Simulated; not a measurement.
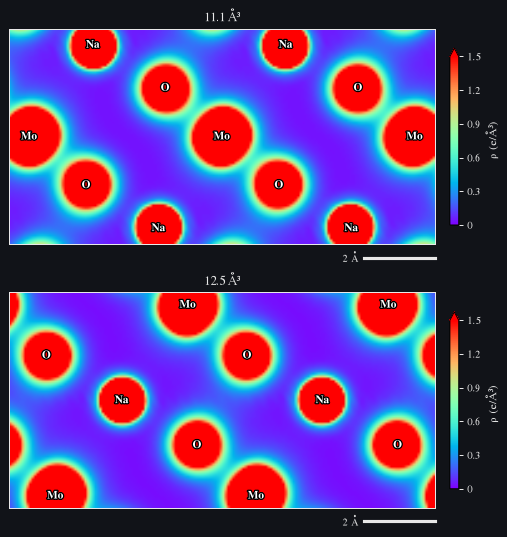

NaMoO$_{2}$. The valence pseudo-density of cells scaled evenly to different volumes (given per atom above each panel), on the (101̄) plane of each (indices in the axes of the cell below), at one length scale and on one colour scale.

A structure from a database of computed crystals, not necessarily the ambient phase.

Computed with Kohn-Sham DFT of a periodic cell, PBE, built-in PAW.

The density is the valence pseudo-density of a PAW calculation; it isn't the true density close to the nuclei.

The largest cell:

```
CELL_PARAMETERS angstrom
3.29697 0.00000 0.00000
-1.64848 0.95175 5.32168
1.64848 -2.85526 0.00000
ATOMIC_POSITIONS crystal
Mo 0.00000 0.00000 0.00000
Na 0.50000 0.50000 0.50000
O 0.73490 0.20469 0.73490
O 0.26510 0.79531 0.26510
```

| volume (Å³/atom) | Mo–O contact in the plane (Å) | ρ at its midpoint (e/Å³) | pressure (GPa) | 
| --- | --- | --- | --- |
| 11.11 | 2.107 | 0.612 | 3.7 | 
| 11.58 | 2.137 | ? | ? | 
| 12.52 | 2.193 | 0.506 | −13.6 | 

Estimate the missing row, and compare with the calculation.

Over the known rows ln ρ falls by 2.21 per Å of Mo–O distance (the line through the two), which gives 0.573 e/Å³ at 2.137 Å; the calculation gives 0.572 e/Å³. For the pressure, a straight line in volume between the neighbouring rows gives −2.1 GPa; the calculation gives −3.5, lower because pressure rises ever faster on compression.

Timing: 3 timed runs behind this (PBE single point; inputs of 4 atoms) needed 4.5 to 4.7 s of wall time each, on 2 threads of Intel Xeon at 2.7 GHz. Launch command: `dft run input.yaml --threads 2 --pin off --max-ram 5120MiB --backend cpu --events-out ev --progress --plain --runs-dir out`. The hosts were shared with other jobs. The program was a development build.
